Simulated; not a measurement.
# BiTe (Fm-3m): settings compared

The runs below take BiTe through band structure, with revPBE, BLYP, r2SCAN.

Everything below comes from runs of the program. Logs are shortened: lines on timing, memory, paths and dates and some standing lists are left out, and cuts for length are marked.

## (1) Starting point

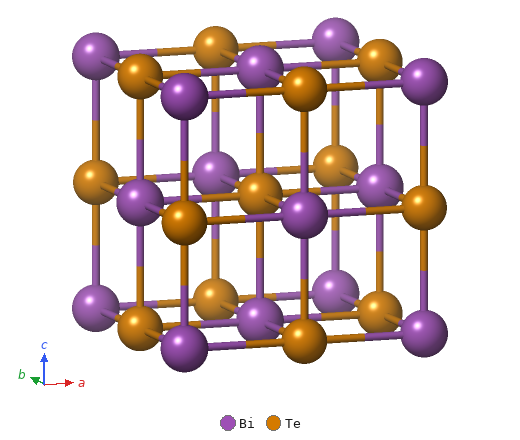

The structure, seen slightly off an axis (bismuth purple, tellurium orange).

## (2) Band structure, revPBE

input.yaml reads:

```yaml
crystal:
  lattice:
    - [0.0, 3.235, 3.235]
    - [3.235, 0.0, 3.235]
    - [3.235, 3.235, 0.0]
  atoms:
    - { symbol: Bi, position: [0.0, 0.0, 0.0] }
    - { symbol: Te, position: [0.5, 0.5, 0.5] }
hamiltonian:
  xc: revpbe
  pseudopotentials: { kind: paw }
kpoints:
  mp_grid: { grid: [7, 7, 7] }
  band_path:
    path:
      - [[0.0, 0.0, 0.0], [0.5, 0.0, 0.5], [0.5, 0.25, 0.75], [0.375, 0.375, 0.75], [0.0, 0.0, 0.0], [0.5, 0.5, 0.5], [0.625, 0.25, 0.625], [0.5, 0.25, 0.75], [0.5, 0.5, 0.5], [0.375, 0.375, 0.75]]
      - [[0.625, 0.25, 0.625], [0.5, 0.0, 0.5]]
    npoints: 14
scf:
  occupations: { method: fermi_dirac, width: 0.05 }
  n_extra_bands: 6
output:
  forces: true
  stress: true
  eigenvalues: true
  fatbands: false
  write_density: true
  write_potential: true
  elf: true
  volumetric_format: npy
```

Potentials or basis: built-in PAW.

Run with:

```console
dft run input.yaml --threads 2 --pin off --max-ram 5632MiB --backend cpu --events-out ev --progress --plain --runs-dir out
```

Output:

```text
Warning: RAYON_NUM_THREADS=2 ignored (pool sized by the plan → 2); use --threads N
scf.n_extra_bands = 6 over 16 filled bands (N_el = 31.0): the run solves 22 bands
Engine: dft, x86_64-unknown-linux-gnu
Pseudopotentials: kind: paw
Pseudopotential: Bi, paw, valence charge 15, recommended cutoff 420 eV (normal), Bi.paw
Pseudopotential: Te, paw, valence charge 16, recommended cutoff 420 eV (normal), Te.paw
Functional definition: revPBE
  parameter kappa = 1.245
  parameter beta = 0.06672455060314922
  exchange = pbe_x(kappa = kappa, mu = beta*pi^2/3)
  correlation = pbe_c(beta = beta)
Crystal: 2 atoms, lattice volume = 67.710 Å³
Basis set: ecut = 420 eV, 1363 PW (Γ), exchange–correlation on 64×64×64 points (8 copies of the dense FFT grid, shifted against one another)
Bands: 22, of which v1, the nominal top of the filled ones, is band 16 counted from 1 (15 counted from 0)
Symmetry: 48 space group operations
Space group: Fm-3m (ITA 225), of the structure as read, at distance tolerance 4.1e-5 Å
k-points: 20 of 343
Non-local potential: Bi, projectors of the file, l = 0: 2, l = 1: 2, l = 2: 2, l = 3: 2
Non-local potential: Te, projectors of the file, l = 0: 2, l = 1: 2, l = 2: 2, l = 3: 2
PAW form: soft (Blöchl's): semilocal exchange-correlation on the pseudo side does not see the compensation charge
PAW frozen core: Bi, regenerated for the run's functional, and the local potential with it (the file was generated under x = pbe(κ = 0.804, μ = 0.2195149727645171), c = pbe(β = 0.06672455060314922))
PAW frozen core: Te, regenerated for the run's functional, and the local potential with it (the file was generated under x = pbe(κ = 0.804, μ = 0.2195149727645171), c = pbe(β = 0.06672455060314922))
PAW one-centre angular grid: Bi, 590 points (default); XC on 64 Gauss nodes
PAW one-centre angular grid: Te, 590 points (default); XC on 64 Gauss nodes
Initial density: superposition of atomic densities (neutral atoms: chi_scale 0, normalization atom), corrected by the library's trained network
Initial wavefunctions: pseudopotential atomic-orbital guess
Functional: x = revpbe(κ = 1.245, μ = 0.2195149727645171), c = pbe(β = 0.06672455060314922)
SCF iter   1: F=—  HF=-19394.012645 eV  |F-HF|=—  |Δ(HF+E_count)|=         —  Δρ=1.47e-3  dr2=1.53e-3  ethr=1.77e-3  ⟨swp⟩=7.8  Hψ=2416  notcnv=0  defer=1
preconditioner: auto → LDOS  [metal: Δε(μ)=0.035 eV  Ē_g=10.923 eV  σ=0.050 eV  W_gap=0.17  n_scr=14 (ndim 8)  ℏωp=15.0 eV  f_vac=0.012  D(μ)=2.83/eV (n_scr^D=26)  β→1.0]
SCF iter   2: F=—  HF=-19394.011567 eV  |F-HF|=—  |Δ(HF+E_count)|=   1.08e-3  Δρ=1.14e-3  dr2=6.43e-4  ethr=4.92e-6  ⟨swp⟩=2.3  Hψ=999  notcnv=0  defer=24
SCF iter   3: F=—  HF=-19394.011239 eV  |F-HF|=—  |Δ(HF+E_count)|=   3.28e-4  Δρ=2.28e-4  dr2=5.26e-5  ethr=2.07e-6  ⟨swp⟩=2.0  Hψ=720  notcnv=0  defer=24
SCF iter   4: F=—  HF=-19394.011256 eV  |F-HF|=—  |Δ(HF+E_count)|=   1.63e-5  Δρ=9.33e-5  dr2=7.98e-6  ethr=1.70e-7  ⟨swp⟩=3.0  Hψ=717  notcnv=0  defer=24
SCF iter   5: F=—  HF=-19394.011253 eV  |F-HF|=—  |Δ(HF+E_count)|=   2.90e-6  Δρ=3.44e-5  dr2=1.16e-6  ethr=2.57e-8  ⟨swp⟩=2.0  Hψ=720  notcnv=0  defer=24
SCF iter   6: F=—  HF=-19394.011253 eV  |F-HF|=—  |Δ(HF+E_count)|=   2.00e-7  Δρ=1.46e-5  dr2=1.00e-7  ethr=3.23e-10  ⟨swp⟩=12.2  Hψ=3593  notcnv=0
SCF iter   7: F=-19394.011253 eV  HF=-19394.011253 eV  |F-HF|=3.42e-10  |Δ(HF+E_count)|=   1.89e-8  Δρ=2.32e-6  dr2=2.48e-9  ethr=3.23e-10  ⟨swp⟩=10.1  Hψ=2914  notcnv=0
SCF 1 converged in 7 iterations: F = -19394.011253 eV  dr2 = 2.48e-9
NSCF: frozen V_eff on 142 k-points
SCF converged after 7 iterations
Free energy (F): -19394.011253 eV
Harris-Foulkes:  -19394.011253 eV  (|F-HF|=3.42e-10)
Internal energy: -19393.990278 eV  (E = F + TS)
E sigma→0 (E₀):  -19394.000765 eV
Entropy (-TS):   -0.020975 eV (-10.487 meV/atom)
Fermi energy:    9.953232 eV
--- Per-component energies (eV) ---
  E_band       = -361.929670
  E_kinetic    = 481.521245
  E_local      = -2760.868384  (includes V_loc(G=0)·N_el)
  E_nonlocal   = 249.177918
  E_hartree    = 1290.471213
  E_xc         = -275.775764
  E_vxc        = -247.981629  (∫ρ·V_xc dr)
  E_paw        = -15342.373421  (= ΣΔE_a)
  E_vpaw       = -664.721916  (= ΣTr[D̂ρ^β])
  E_aug_tail   = -0.000595  (compensation charges beyond the density's cutoff)
  E_ewald      = -3036.155726
  E_core_change = 0.013234  (= ΣΔE_core)
  E_smearing   = -0.020975  (= −TS)
  E_closure    = 0.000000  (closes the sum)
  Σ components = -19394.011253   (vs F -19394.011253, Δ=0.00e0)
--- Forces (eV/Å), atoms counted from 1 ---
  atom   1  Bi    -0.00000000     0.00000000     0.00000000
  atom   2  Te     0.00000000    -0.00000000    -0.00000000
  max |Σ_I F_I| component: 1.77e-29 eV/Å
--- Stress (GPa, compression-positive) ---
        1.863493       0.000000      -0.000000
        0.000000       1.863493      -0.000000
        0.000000       0.000000       1.863493
  P = ⅓ Tr σ = 1.8635 GPa (18.635 kbar)
--- Band table (eV; the first three rows and the last of 20) ---
  k-point 0: bands = ["-27.3819", "-27.3819", "-27.3816", "-27.3816", "-27.3816", "-13.2987", "-13.2987", "-13.2982", "-13.2982", "-13.2982", "-3.6034", "1.8097", "7.3538", "7.3538", "7.3538", "12.0714", "12.0714", "12.0714", "14.6012", "14.6012", "14.6012", "16.0989"]
  k-point 1: bands = ["-27.3818", "-27.3818", "-27.3816", "-27.3815", "-27.3815", "-13.2997", "-13.2997", "-13.2978", "-13.2969", "-13.2969", "-3.4212", "1.3643", "7.4144", "7.4144", "7.5344", "11.3097", "11.4138", "11.4138", "14.4697", "14.9656", "14.9656", "17.2222"]
  k-point 2: bands = ["-27.3818", "-27.3818", "-27.3814", "-27.3812", "-27.3812", "-13.3021", "-13.3021", "-13.2971", "-13.2939", "-13.2939", "-2.8855", "0.3169", "7.6121", "7.6121", "7.8830", "10.1328", "10.2880", "10.2880", "15.0170", "15.9960", "15.9960", "19.1882"]
  k-point 19: bands = ["-27.3820", "-27.3815", "-27.3814", "-27.3812", "-27.3808", "-13.3085", "-13.2991", "-13.2959", "-13.2934", "-13.2886", "-1.3475", "-0.9555", "4.8301", "5.4132", "7.9364", "10.0281", "13.1550", "14.0067", "14.5956", "15.7245", "19.1892", "19.3801"]
```

Run time: 3.1 s. Hardware: 2 threads of AMD EPYC 7R32 (Zen 2), shared host; peak memory 0.46 GiB.

What came out:

- Free energy: -19394.0113 eV
- Pressure: 1.9 GPa
- Band gap on the k mesh: none (metal or under the smearing width)

Levels at the corners of the path, in eV from the Fermi level:
| point | band 12 | band 13 | band 14 | band 15 | band 16 | band 17 | band 18 | band 19 |
| --- | --- | --- | --- | --- | --- | --- | --- | --- |
| Γ | -8.14 | -2.60 | -2.60 | -2.60 | 2.12 | 2.12 | 2.12 | 4.65 |
| X | -9.97 | -5.70 | -4.06 | -4.06 | 2.23 | 3.55 | 3.55 | 4.93 |
| W | -10.90 | -5.01 | -5.01 | -1.63 | -0.29 | 3.91 | 3.91 | 5.13 |
| K | -10.72 | -5.33 | -3.57 | -3.49 | 1.94 | 1.96 | 3.81 | 4.33 |
| Γ | -8.14 | -2.60 | -2.60 | -2.60 | 2.12 | 2.12 | 2.12 | 4.65 |
| L | -11.27 | -1.97 | -1.97 | -1.63 | -0.83 | -0.67 | -0.67 | 7.33 |
| U | -10.72 | -5.33 | -3.57 | -3.49 | 1.94 | 1.96 | 3.81 | 4.33 |
| W | -10.90 | -5.01 | -5.01 | -1.63 | -0.29 | 3.91 | 3.91 | 5.13 |
| L | -11.27 | -1.97 | -1.97 | -1.63 | -0.83 | -0.67 | -0.67 | 7.33 |
| K | -10.72 | -5.33 | -3.57 | -3.49 | 1.94 | 1.96 | 3.81 | 4.33 |
| U | -10.72 | -5.33 | -3.57 | -3.49 | 1.94 | 1.96 | 3.81 | 4.33 |
| X | -9.97 | -5.70 | -4.06 | -4.06 | 2.23 | 3.55 | 3.55 | 4.93 |

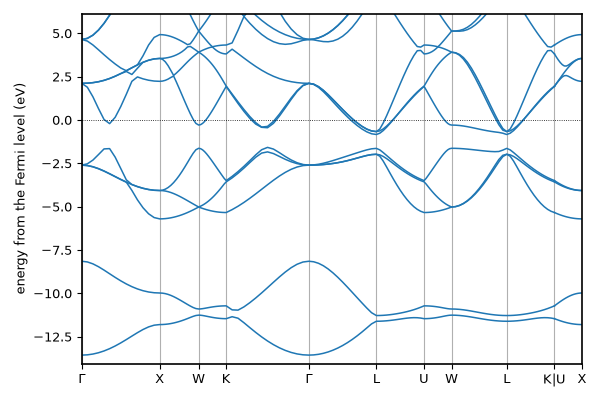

Bands along the path. Deeper bands lie below the picture.

Axes a, b and c in the maps are those of the conventional cell.

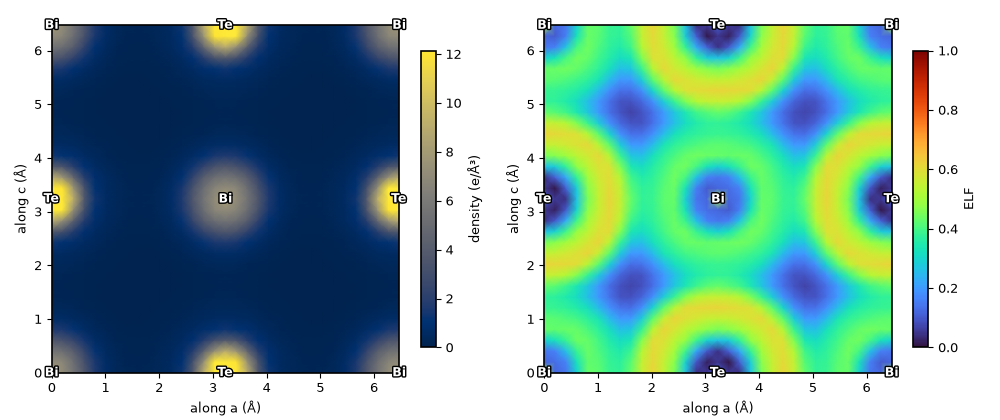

Density (left) and ELF (right) in the ac plane at y = 0.000 (fractional), which holds Bi and Te. Only atoms in the plane are labelled; the density scale stops at 12.14 e/Å³. Both are smooth PAW fields of the valence electrons: close to the nuclei they are not physical.

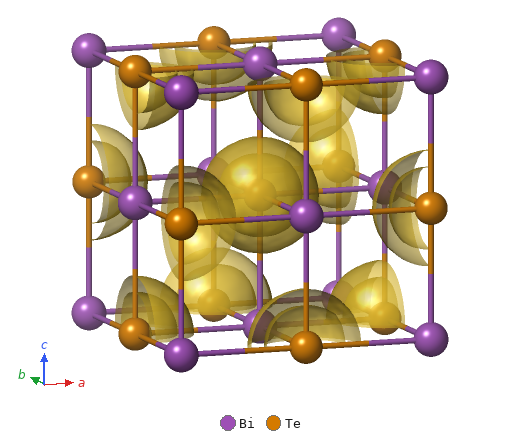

Surface of ELF = 0.55, just under the lower of the main maxima, in one cell; it is cut at the cell's faces.

The highest ELF values outside the cores: 0.62 on the Te–Bi line, 1.2 Å from Te; 0.61 beside Te, off the lines to its neighbours, 1.3 Å from Te.

Caveat: spin-orbit coupling is left out, which moves the levels of the heavy elements.

(Part 1 of 2 ends here.)
